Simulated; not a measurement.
Single-point calculation, with input and output: Ta

- system: Ta (P-1, 6 atoms in the cell)
- method: DFT r2SCAN, scalar-relativistic, plane waves, PAW, no spin polarisation

The structure derives from an entry of the Crystallography Open Database. It belongs to a series of runs on one base structure; here: the crystal above the cut slid by 2/6 a1 + 2/6 a2. Figures and captions count atoms from 1; the log counts them from 0 in places.

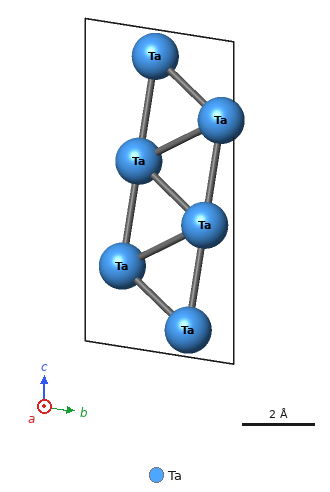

Figure 1. The structure as given in the input (ball-and-stick view of the cell of the calculation, set on other vectors, along the a axis). An atom can appear more than once, as a periodic image.

**Key numbers**

```tsv
quantity	value
outcome	converged
space group (tolerance 0.01 Å)	P-1 (2)
electrons treated	78
free energy	−59653.5209 eV
Fermi energy	17.881 eV
gap on the k-point mesh	none (metallic)
pressure	36.66 GPa
largest force (length of the vector)	46.309 eV/Å
hardware	2 threads of Intel Xeon (Granite Rapids), 192 GiB of memory available, shared host
wall time	97 s (CPU time 3.2 min)
peak memory	2.3 GiB
```

Spin–orbit coupling is left out, which matters for Ta.

**The input**
```yaml
crystal:
  lattice:
    - [4.22, 0.0, 0.0]
    - [0.0, 2.11, -2.11]
    - [1.4066666667, 7.0333333333, 5.6266666667]
  atoms:
    - { symbol: Ta, position: [-0.30555, -0.30555, 0.91665] }
    - { symbol: Ta, position: [0.4722277778, 0.4722277778, 0.0833166667] }
    - { symbol: Ta, position: [-0.0833277778, -0.0833277778, 0.2499833333] }
    - { symbol: Ta, position: [0.3611166667, 0.3611166667, 0.41665] }
    - { symbol: Ta, position: [-0.1944388889, -0.1944388889, 0.5833166667] }
    - { symbol: Ta, position: [0.2500055556, 0.2500055556, 0.7499833333] }
basis:
  ecutwfc: 500
kpoints:
  mp_grid: { grid: [11, 16, 6] }
hamiltonian:
  xc: r2scan
scf:
  occupations: { method: gaussian, width: 0.15 }
output:
  forces: true
  stress: true
  eigenvalues: true
  write_density: true
  write_potential: true
  elf: true
  volumetric_format: npy
```

Launched with:
```bash
dft run input.yaml --threads 2 --pin off --max-ram 5120MiB --backend cpu --events-out ev --progress --plain --runs-dir out
```

**What the program printed**
```
Engine: dft, x86_64-unknown-linux-gnu
Pseudopotentials: kind: paw
Pseudopotential: Ta, paw, valence charge 13, recommended cutoff 500 eV (meta_gga), Ta.paw
Functional definition: r2SCAN
  parameter k0 = 0.174
  parameter k1 = 0.065
  parameter a1 = 4.9479
  exchange = r2scan_x(k0 = k0, k1 = k1, a1 = a1)
  correlation = r2scan_c
Crystal: 6 atoms, lattice volume = 112.727 Å³
Basis set: ecut = 500 eV, 2899 PW (Γ), exchange–correlation on 128×96×288 points (64 copies of the dense FFT grid, shifted against one another)
Bands: 47, of which v1, the nominal top of the filled ones, is band 39 counted from 1 (38 counted from 0)
Symmetry: 2 space group operations
Space group: P-1 (ITA 2), of the structure as read, at distance tolerance 4.8e-5 Å
k-points: 530 of 1056
Non-local potential: Ta, projectors of the file, l = 0: 3, l = 1: 2, l = 2: 2, l = 3: 1
PAW form: soft (Blöchl's): semilocal exchange-correlation on the pseudo side does not see the compensation charge
PAW frozen core: Ta, regenerated for the run's functional (the file was generated under x = pbe(κ = 0.804, μ = 0.2195149727645171), c = pbe(β = 0.06672455060314922))
PAW one-centre angular grid: Ta, 590 points (default); XC on 160 Gauss nodes
Initial density: superposition of atomic densities (neutral atoms: chi_scale 0, normalization atom), corrected by the library's trained network
Initial wavefunctions: pseudopotential atomic-orbital guess
Functional: x = r2scan, c = r2scan; τ floored in thin density (d = 2e-4 eV/Å³)
SCF iter   1: F=—  HF=-59653.497763 eV  |F-HF|=—  |Δ(HF+E_count)|=         —  Δρ=2.28e-2  dr2=1.58e0  dr2_τ=6.50e-1  ethr=1.77e-3  ⟨swp⟩=6.6  Hψ=101867  notcnv=0
preconditioner: auto → Kerker (q_TF=auto, 2.566 Å⁻¹)  [metal: Δε(μ)=0.001 eV  Ē_g=4.311 eV  σ=0.150 eV  W_gap=0.00  n_scr=26 (ndim 8)  ℏωp=19.2 eV  f_vac=0.000  D(μ)=6.40/eV (n_scr^D=68)]
SCF iter   2: F=—  HF=-59653.538217 eV  |F-HF|=—  |Δ(HF+E_count)|=   4.05e-2  Δρ=1.30e-2  dr2=3.64e-1  dr2_τ=1.55e-2  ethr=1.77e-3  ⟨swp⟩=1.5  Hψ=29630  notcnv=0  defer=127
SCF iter   3: F=—  HF=-59653.522753 eV  |F-HF|=—  |Δ(HF+E_count)|=   1.55e-2  Δρ=3.46e-3  dr2=2.79e-2  dr2_τ=3.73e-3  ethr=4.67e-4  ⟨swp⟩=2.0  Hψ=32058  notcnv=0  defer=127
SCF iter   4: F=—  HF=-59653.520895 eV  |F-HF|=—  |Δ(HF+E_count)|=   1.86e-3  Δρ=9.03e-4  dr2=2.11e-3  dr2_τ=3.22e-4  ethr=3.58e-5  ⟨swp⟩=2.0  Hψ=32704  notcnv=0  defer=127
SCF iter   5: F=—  HF=-59653.520818 eV  |F-HF|=—  |Δ(HF+E_count)|=   7.66e-5  Δρ=3.74e-4  dr2=3.35e-4  dr2_τ=2.94e-5  ethr=2.70e-6  ⟨swp⟩=2.0  Hψ=32196  notcnv=0  defer=129
SCF iter   6: F=—  HF=-59653.520850 eV  |F-HF|=—  |Δ(HF+E_count)|=   3.19e-5  Δρ=9.58e-5  dr2=7.87e-6  dr2_τ=9.62e-7  ethr=4.30e-7  ⟨swp⟩=2.0  Hψ=28840  notcnv=0  defer=129
SCF iter   7: F=—  HF=-59653.520856 eV  |F-HF|=—  |Δ(HF+E_count)|=   6.45e-6  Δρ=2.28e-5  dr2=8.78e-7  dr2_τ=4.71e-8  ethr=1.01e-8  ⟨swp⟩=2.0  Hψ=42958  notcnv=0  defer=802
SCF iter   8: F=-59653.520857 eV  HF=-59653.520857 eV  |F-HF|=8.20e-9  |Δ(HF+E_count)|=   3.83e-7  Δρ=5.16e-6  dr2=3.97e-8  dr2_τ=2.47e-9  ethr=1.28e-10  ⟨swp⟩=17.1  Hψ=194208  notcnv=0
SCF 1 converged in 8 iterations: F = -59653.520857 eV  dr2 = 3.97e-8
  greatest PAW one-centre occupation: 0.998 electrons in one spin orbital (limit 2), on the Ta atom at site 5 (counted from 0), in its partial waves of l = 0
```

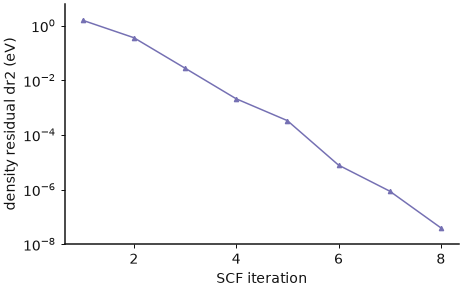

Figure 2. Convergence of the self-consistent field: density residual dr2 against the SCF iteration. The residual falls at every step.

```
SCF converged after 8 iterations
Free energy (F): -59653.520857 eV
Harris-Foulkes:  -59653.520857 eV  (|F-HF|=8.20e-9)
Internal energy: -59653.450097 eV  (E = F + TS)
E sigma→0 (E₀):  -59653.485477 eV
Entropy (-TS):   -0.070760 eV (-11.793 meV/atom)
Fermi energy:    17.880902 eV
--- Per-component energies (eV) ---
  E_band       = -788.332528
  E_kinetic    = 2227.857404
  E_local      = -3905.768840  (includes V_loc(G=0)·N_el)
  E_nonlocal   = 102.454023
  E_hartree    = 1394.835682
  E_xc         = -1229.630148
  E_vxc        = -1336.963491  (∫ρ·V_xc dr)
  E_paw        = -50547.787153  (= ΣΔE_a)
  E_vpaw       = -733.678276  (= ΣTr[D̂ρ^β])
  E_aug_tail   = 0.000520  (compensation charges beyond the density's cutoff)
  E_vtau       = 68.093831  (kinetic-family band-sum trace: ∫τ·v_τ [+ j·A + Jᵃ·Aᵃ] dr)
  E_ewald      = -7690.873904
  E_core_change = -4.537682  (= ΣΔE_core)
  E_smearing   = -0.070760  (= −TS)
  E_closure    = 0.000000  (closes the sum)
  Σ components = -59653.520857   (vs F -59653.520857, Δ=0.00e0)
--- Forces (eV/Å), atoms counted from 1 ---
  atom   1  Ta    20.86392962   -17.68113637   -37.37122607
  atom   2  Ta   -20.86392962    17.68113637    37.37122607
  atom   3  Ta    -0.01360529    -0.03069368     0.03807355
  atom   4  Ta    -0.04097876    -0.09465694    -0.12059330
  atom   5  Ta     0.04097876     0.09465694     0.12059330
  atom   6  Ta     0.01360529     0.03069368    -0.03807355
  max |Σ_I F_I| component: 1.39e-17 eV/Å
--- Stress (GPa, compression-positive) ---
       17.527890     -21.464975     -41.197862
      -21.464976      15.694258      37.914140
      -41.197862      37.914139      76.748873
  P = ⅓ Tr σ = 36.6570 GPa (366.570 kbar)
--- Band table (eV; the first three rows and the last of 530) ---
  k-point 0: bands = ["-53.2272", "-51.7225", "-51.7022", "-51.6365", "-51.5939", "-49.4828", "-23.2182", "-18.3610", "-17.9381", "-17.9147", "-17.7688", "-17.6605", "-17.6346", "-17.5615", "-17.3966", "-17.3616", "-17.2626", "-17.2350", "-17.1336", "-17.1067", "-17.0497", "-15.5693", "-15.4397", "-11.5096", "9.5500", "11.7636", "12.0732", "13.4257", "13.9726", "14.1195", "14.6181", "14.7089", "15.1066", "16.4680", "16.7957", "16.8095", "17.4115", "17.6573", "18.3150", "18.5351", "18.7359", "19.0758", "19.6002", "19.9686", "20.0947", "20.3956", "20.7509"]
  k-point 1: bands = ["-53.2272", "-51.7228", "-51.7019", "-51.6365", "-51.5939", "-49.4828", "-23.2182", "-18.3633", "-17.9298", "-17.9140", "-17.7699", "-17.6674", "-17.6428", "-17.5609", "-17.3837", "-17.3599", "-17.2618", "-17.2399", "-17.1313", "-17.1102", "-17.0502", "-15.5692", "-15.4396", "-11.5098", "9.6261", "11.3007", "12.5171", "13.4420", "13.9314", "14.1574", "14.5214", "14.7917", "15.0909", "16.3543", "16.7783", "16.8534", "17.5095", "17.6721", "18.3059", "18.3679", "18.6822", "19.1674", "19.5973", "20.0298", "20.1175", "20.3606", "20.9069"]
  k-point 2: bands = ["-53.2272", "-51.7232", "-51.7014", "-51.6366", "-51.5939", "-49.4828", "-23.2181", "-18.3676", "-17.9246", "-17.8982", "-17.7721", "-17.6949", "-17.6465", "-17.5597", "-17.3596", "-17.3548", "-17.2615", "-17.2496", "-17.1272", "-17.1176", "-17.0512", "-15.5690", "-15.4395", "-11.5103", "9.8428", "10.7620", "12.9630", "13.4809", "13.8966", "14.1508", "14.4882", "14.7636", "15.1383", "16.0985", "16.7775", "17.0159", "17.5915", "17.7418", "17.9756", "18.3792", "18.6288", "19.2041", "19.5928", "20.1018", "20.2606", "20.4551", "21.0106"]
  k-point 529: bands = ["-53.2245", "-51.6972", "-51.6949", "-51.6323", "-51.6257", "-49.4829", "-23.2226", "-18.3857", "-18.0046", "-17.9378", "-17.8974", "-17.6841", "-17.6264", "-17.3749", "-17.3640", "-17.2494", "-17.2469", "-17.2113", "-17.2035", "-17.1815", "-17.1712", "-15.5657", "-15.4524", "-11.5018", "11.9255", "12.4716", "12.8103", "12.9539", "13.1807", "14.0876", "14.7525", "15.4132", "16.0173", "16.4463", "16.8167", "17.0628", "17.3859", "17.7519", "17.8942", "18.1578", "18.2384", "18.2895", "18.6623", "19.3838", "19.6549", "19.7944", "20.2382"]
```

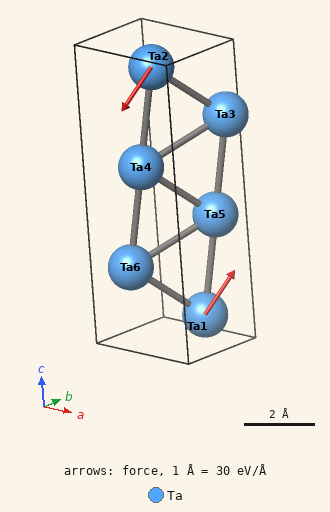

Figure 3. Forces on the atoms as red arrows (ball-and-stick view of the cell of the calculation, set on other vectors, seen slightly off an axis; atoms are numbered from 1 in the order of the input); the smallest are left out. The largest act on Ta1, Ta2 (46.31 eV/Å). The geometry is not a stationary point of this energy.

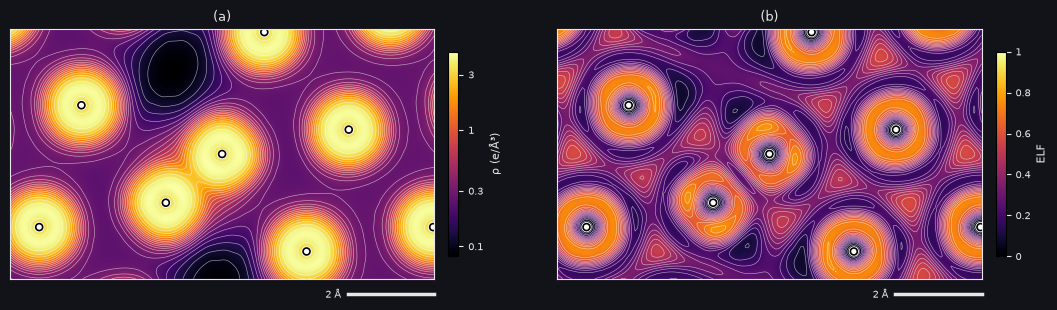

Figure 4. (a) valence pseudo-density; (b) electron localisation function on the (11̄0) plane of the conventional cell. Circles mark the nuclei in the plane (Ta). Ta–Ta (1.72 Å): ρ is about 2.6 e/Å³ halfway; the ELF is about 0.25 at the midpoint; no shared electron pair. Away from the nuclei the density in this plane falls to 0.08 e/Å³ at its lowest. The strong features right at Ta lie inside the PAW spheres (semicore, d or f shells) and say nothing about bonding. The plotted fields are those of the smooth pseudo-waves, so they aren't physical inside the PAW spheres.
